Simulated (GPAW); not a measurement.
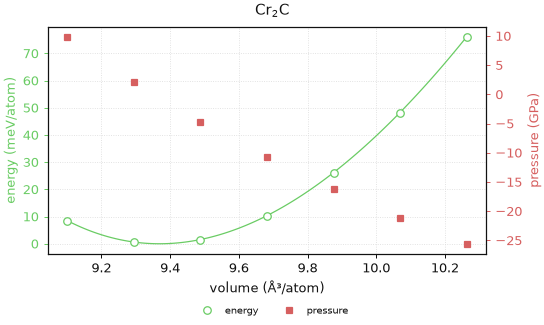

The plot gives the computed energy and pressure against volume for Cr₂C, space group P-3m1 (No. 164).

Cell as given: a = 2.816 Å, b = 2.816 Å, c = 4.231 Å, α = 90.00°, β = 90.00°, γ = 120.00°; 3 atoms.

Calculation (GPAW 26.7.0): PAW DFT in plane waves, on a grid or in atomic orbitals, collinear spins; energies at scaled volumes of the given cell, shape and fractions fixed, counted from the fit's minimum, third-order Birch-Murnaghan fit. Level: LDA, collinear spin.

```json
{"setting": "k mesh", "value": "7×7×4"}
{"setting": "occupations", "value": "Fermi–Dirac"}
{"setting": "smearing width", "value": "0.05 eV"}
{"setting": "potentials", "value": "GPAW PAW data sets (gpaw data 1.2.1)"}
{"setting": "wave cutoff", "value": "800 eV"}
{"setting": "program settings", "value": "basis pw"}
```

Question: How stiff is the solid, and where is its volume at rest?

Answer: A third-order Birch–Murnaghan fit gives V0 = 9.37 Å³/atom, B0 = 336 GPa and B′ = 4.4.

Question: What does the pressure do across the range?

Answer: It falls from 9.83 GPa at volume 9.10 Å³/atom to −25.58 GPa at 10.26 Å³/atom, and changes sign near 9.36 Å³/atom.

Note: shape and atomic fractions are frozen while scaling, which makes layered, chain and framework solids too stiff.

The LDA equation of state behind this (3 atoms in its input) took 3.8 min on one thread of Arm Neoverse V2. The host was shared with other jobs, which can slow a run.
